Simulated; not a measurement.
B$_{27}$N$_{26}$F (charge +1): single-point calculation (part 1 of 3)

- system: B$_{27}$N$_{26}$F (defect cell, 54 atoms in the cell, total charge +1)
- method: DFT PBE, scalar-relativistic, plane waves, PAW, spin-polarised

The structure derives from a Materials Project entry.

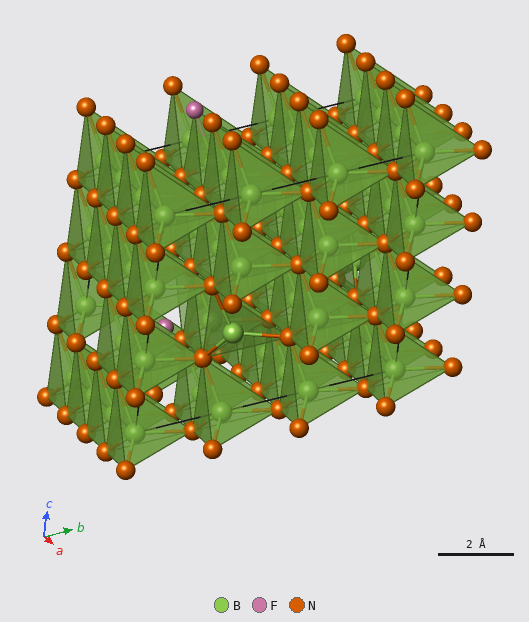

*The structure (polyhedral view of the cell of the calculation, seen slightly off an axis; polyhedra are completed across the faces of the cell).*

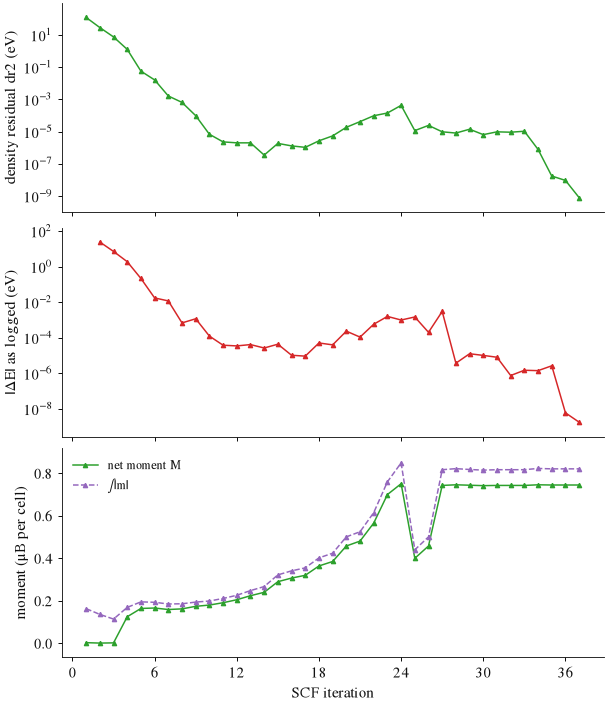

*Convergence of the self-consistent field: density residual dr2, size of the energy change and magnetic moment against the SCF iteration.*

The residual falls unevenly and jumps up by a factor of two or more 8 times on the way down. The net moment goes from 0.0 to 0.7 μB per cell.

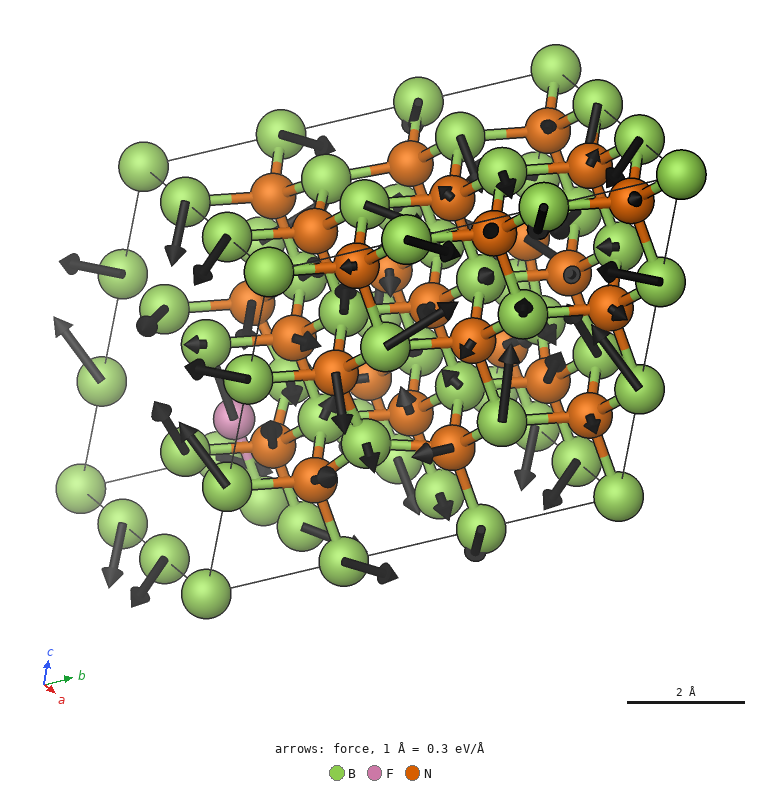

*Forces on the atoms as black arrows (ball-and-stick view of the cell of the calculation, seen slightly off an axis); the smallest are left out.*

The largest act on B6 (0.45 eV/Å); F28 (0.45 eV/Å); B3, B12 (0.45 eV/Å); B2, B8, B20 (0.42 eV/Å), among others. Atoms are counted from 1 in the order of the input and aren't labelled in the picture. 

These pictures come from the run below.

**Input file**
```yaml
crystal:
  lattice:
    - [0.0, 5.439003, 5.439003]
    - [5.439003, 0.0, 5.439003]
    - [5.439003, 5.439003, 0.0]
  atoms:
    - { symbol: B, position: [-0.0004630331, 0.0001976234, -0.0006394726] }
    - { symbol: B, position: [-0.0004095762, 0.0002516736, 0.3325926716] }
    - { symbol: B, position: [-0.0003243583, 0.0003382414, 0.6659183495] }
    - { symbol: B, position: [-0.0004483572, 0.3336895486, -0.000826656] }
    - { symbol: B, position: [-0.0439662646, 0.3479580898, 0.3473607272], spin: 0.2 }
    - { symbol: B, position: [-0.0003251383, 0.3333530088, 0.6659241869] }
    - { symbol: B, position: [-0.0004491213, 0.6668782238, -0.0008268756] }
    - { symbol: B, position: [-0.0004142071, 0.6668707356, 0.3325894734] }
    - { symbol: B, position: [-0.0009048082, 0.6670183772, 0.666158249] }
    - { symbol: B, position: [0.3330306342, 0.0002143681, -0.0008222219] }
    - { symbol: B, position: [0.3473146004, -0.0433745227, 0.347390645], spin: 0.2 }
    - { symbol: B, position: [0.3327084715, 0.0003347394, 0.6659185886] }
    - { symbol: B, position: [0.3427345271, 0.3433907319, -0.0302231487], spin: 0.2 }
    - { symbol: B, position: [0.3472833914, 0.3479452782, 0.3473558843], spin: 0.2 }
    - { symbol: B, position: [0.3331753646, 0.3338247469, 0.665451795] }
    - { symbol: B, position: [0.3330319465, 0.6668717972, -0.0008204657] }
    - { symbol: B, position: [0.3331138848, 0.6666286478, 0.3329119936] }
    - { symbol: B, position: [0.3331754929, 0.6668250934, 0.6654590145] }
    - { symbol: B, position: [0.6662138001, 0.0002167428, -0.0008241973] }
    - { symbol: B, position: [0.666202171, 0.0002529616, 0.3325935514] }
    - { symbol: B, position: [0.6663637912, -0.0002476649, 0.6661596685] }
    - { symbol: B, position: [0.66621727, 0.3336826337, -0.0008214329] }
    - { symbol: B, position: [0.6659763781, 0.3337680206, 0.3329118393] }
    - { symbol: B, position: [0.6661858989, 0.3338242568, 0.6654513536] }
    - { symbol: B, position: [0.6663624107, 0.6670197493, -0.0011094167] }
    - { symbol: B, position: [0.6659809926, 0.6666292648, 0.3329109162] }
    - { symbol: B, position: [0.6663643377, 0.6670147644, 0.6661624211] }
    - { symbol: F, position: [0.2584419856, 0.2591421582, 0.2225503137], spin: 0.2 }
    - { symbol: "N", position: [0.2496547851, 0.2503077786, 0.5830739038] }
    - { symbol: "N", position: [0.250128229, 0.2507891076, 0.9144600121] }
    - { symbol: "N", position: [0.2495659936, 0.5843163027, 0.2494967346] }
    - { symbol: "N", position: [0.2487988766, 0.5837511473, 0.5829866669] }
    - { symbol: "N", position: [0.2501284172, 0.5839102057, 0.9144642186] }
    - { symbol: "N", position: [0.2495679085, 0.9159211298, 0.2494971006] }
    - { symbol: "N", position: [0.2496585654, 0.9162420224, 0.5830798426] }
    - { symbol: "N", position: [0.2495816255, 0.9168839954, 0.9159426359] }
    - { symbol: "N", position: [0.5836533939, 0.250222868, 0.2494948495] }
    - { symbol: "N", position: [0.5830967301, 0.2494523392, 0.5829853182] }
    - { symbol: "N", position: [0.5832514313, 0.2507853333, 0.9144681093] }
    - { symbol: "N", position: [0.5832002622, 0.5838570393, 0.2483756251] }
    - { symbol: "N", position: [0.5830960915, 0.5837539011, 0.5829882413] }
    - { symbol: "N", position: [0.5828661326, 0.583517705, 0.9160211817] }
    - { symbol: "N", position: [0.5836548672, 0.9159199044, 0.2494953383] }
    - { symbol: "N", position: [0.5827962332, 0.9169475426, 0.5826020631] }
    - { symbol: "N", position: [0.582864224, 0.9168896049, 0.9160209749] }
    - { symbol: "N", position: [0.9152577739, 0.2502274278, 0.2494934491] }
    - { symbol: "N", position: [0.9155969117, 0.2503098674, 0.5830773907] }
    - { symbol: "N", position: [0.916225864, 0.250237781, 0.9159446452] }
    - { symbol: "N", position: [0.9152529424, 0.5843274218, 0.2494910084] }
    - { symbol: "N", position: [0.9162932256, 0.5834480538, 0.5826002853] }
    - { symbol: "N", position: [0.9162310234, 0.5835203009, 0.9160201495] }
    - { symbol: "N", position: [0.9161804901, 0.9168423777, 0.2494354039] }
    - { symbol: "N", position: [0.9162938261, 0.9169497442, 0.582599917] }
    - { symbol: "N", position: [0.9162279597, 0.916885855, 0.9159423305] }
magnetization:
  spin_polarized: true
total_charge: 1
basis:
  ecutwfc: 420
  fft_grid_basis: typed
kpoints:
  mp_grid: { grid: [2, 2, 2] }
hamiltonian:
  xc: pbe
  pseudopotentials: { kind: paw }
scf:
  occupations: { method: gaussian, width: 0.05 }
output:
  forces: true
  stress: false
  eigenvalues: true
  bader: true
  write_density: true
  volumetric_format: npy
  populations: true
```

Launched with:
```bash
dft run input.yaml --threads 4 --pin off --max-ram 10240MiB --backend cpu --events-out ev --progress --plain --runs-dir out
```

**Log**
```
Engine: dft, x86_64-unknown-linux-gnu
Pseudopotentials: kind: paw
Pseudopotential: B, paw, valence charge 3, recommended cutoff 420 eV (normal), B.paw
Pseudopotential: F, paw, valence charge 7, recommended cutoff 420 eV (normal), F.paw
Pseudopotential: N, paw, valence charge 5, recommended cutoff 420 eV (normal), N.paw
Functional definition: PBE
  parameter kappa = 0.804
  parameter beta = 0.06672455060314922
  exchange = pbe_x(kappa = kappa, mu = beta*pi^2/3)
  correlation = pbe_c(beta = beta)
Crystal: 54 atoms, lattice volume = 321.801 Å³
Basis set: ecut = 420 eV, 6231 PW (Γ), exchange–correlation on 108×108×108 points (8 copies of the dense FFT grid, shifted against one another)
Bands: 163, of which v1, the nominal top of the filled ones, is band 109 counted from 1 (108 counted from 0)
Symmetry: 1 space group operations
Space group: P1 (ITA 1), of the structure as read, at distance tolerance 6.9e-5 Å
Magnetic group: BNS 1.1 (UNI 1), of the structure as read, at distance tolerance 6.9e-5 Å
k-points: 8
Non-local potential: B, projectors of the file, l = 0: 2, l = 1: 2, l = 2: 1
Non-local potential: F, projectors of the file, l = 0: 2, l = 1: 2, l = 2: 1
Non-local potential: N, projectors of the file, l = 0: 2, l = 1: 2, l = 2: 1
PAW form: soft (Blöchl's): semilocal exchange-correlation on the pseudo side does not see the compensation charge
PAW one-centre angular grid: B, 110 points (default); XC on 64 Gauss nodes
PAW one-centre angular grid: F, 110 points (default); XC on 64 Gauss nodes
PAW one-centre angular grid: N, 110 points (default); XC on 64 Gauss nodes
Initial density: superposition of atomic densities (chi_scale 0.1, normalization cell, long waves kept (reshape's long-wave potential 0.59 eV rms))
Starting moments: Σ|m| = 1 μB on 5 of 54 sites
Initial wavefunctions: pseudopotential atomic-orbital guess
Functional: x = pbe(κ = 0.804, μ = 0.2195149727645171), c = pbe(β = 0.06672455060314922)
```

Run time: the run behind this (54 atoms in its input) took 2.8 min of wall time on 4 threads of Intel Xeon 6975P-C (Granite Rapids), with a peak memory of 1.7 GiB. The host was shared, and the program was a development build.
